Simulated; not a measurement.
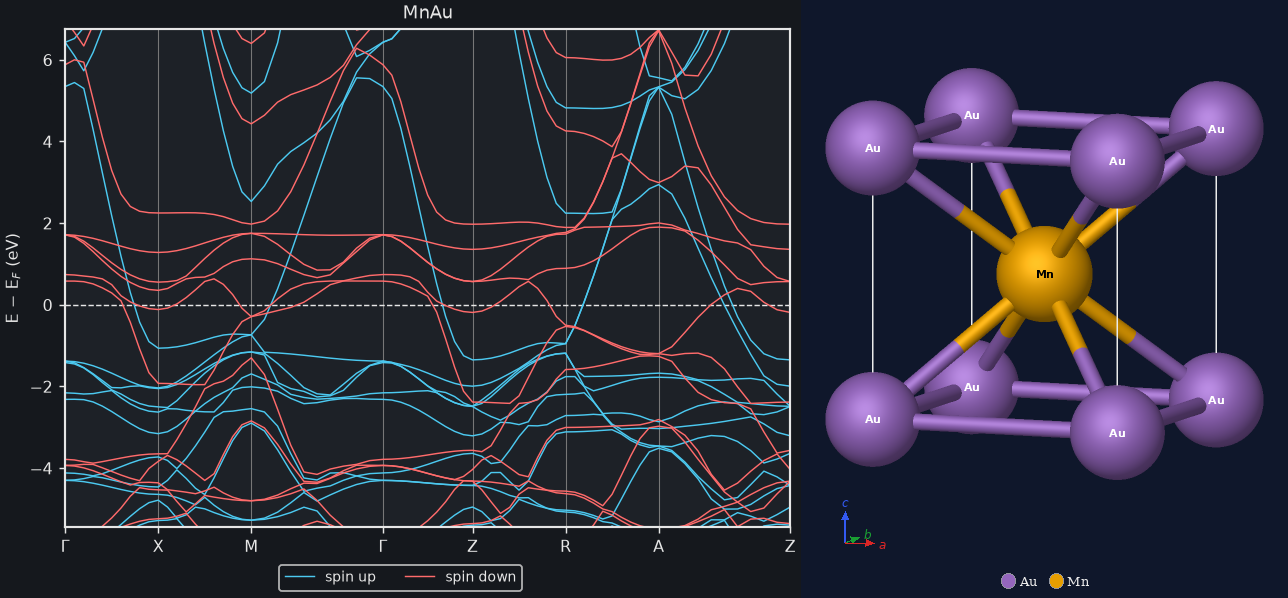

Band structure, beside the structure. Energies are counted from the Fermi level. The path runs straight from each named point to the next.

Input of the run:

```yaml
crystal:
  lattice:
    - [3.188725, 0.0, 0.0]
    - [0.0, 3.188725, 0.0]
    - [0.0, 0.0, 3.309863]
  atoms:
    - { symbol: Au, position: [0.0, 0.0, 0.0] }
    - { symbol: Mn, position: [0.5, 0.5, 0.5], spin: 4.0 }
kpoints:
  mp_grid: { grid: [8, 8, 8] }
  band_path:
    path:
      - [0.0, 0.0, 0.0]
      - [0.0, 0.5, 0.0]
      - [0.5, 0.5, 0.0]
      - [0.0, 0.0, 0.0]
      - [0.0, 0.0, 0.5]
      - [0.0, 0.5, 0.5]
      - [0.5, 0.5, 0.5]
      - [0.0, 0.0, 0.5]
    npoints: 10
scf:
  occupations: { method: fermi_dirac, width: 0.05 }
hamiltonian:
  xc: lda
  pseudopotentials: { kind: all_electron, lapw: { basis_error: 0.001 } }
magnetization:
  spin_polarized: true
output:
  forces: true
  stress: true
  eigenvalues: true
```

System: MnAu, space group P4/mmm, 2 atoms in the cell.

LDA, all-electron LAPW, collinear spin, ferromagnetic start, no spin-orbit coupling, 8×8×8 k mesh, Fermi-Dirac smearing of 0.05 eV.

Is there a gap at the Fermi level?

Answer. A metal: 2 spin-up and 2 spin-down bands cross the Fermi level along this path.

On which lines of the path do bands cross the Fermi level?

Answer. Bands cross the Fermi level on every line of the path.

The run ends ferromagnetic, with 4.02 μB a cell. Spin-orbit coupling is left out, which matters for Au. The magnetic state is the one that this start led to; another may lie lower. The cell is at −13 GPa in this functional. The cell comes from a database of computed structures, and whether it is the stable form of this composition wasn't checked. Bands are joined in order of energy, so crossings between the computed points show as kinks or gaps.

The LDA band structure behind this (2 atoms in its input) took 41 s on 2 threads of Arm Neoverse V1, with a peak memory of 0.65 GiB. Command: `dft run input.yaml --threads 2 --pin off --max-ram 6144MiB --backend cpu --events-out ev --progress --plain --runs-dir out`. The host was shared with other jobs. The program was a development build.
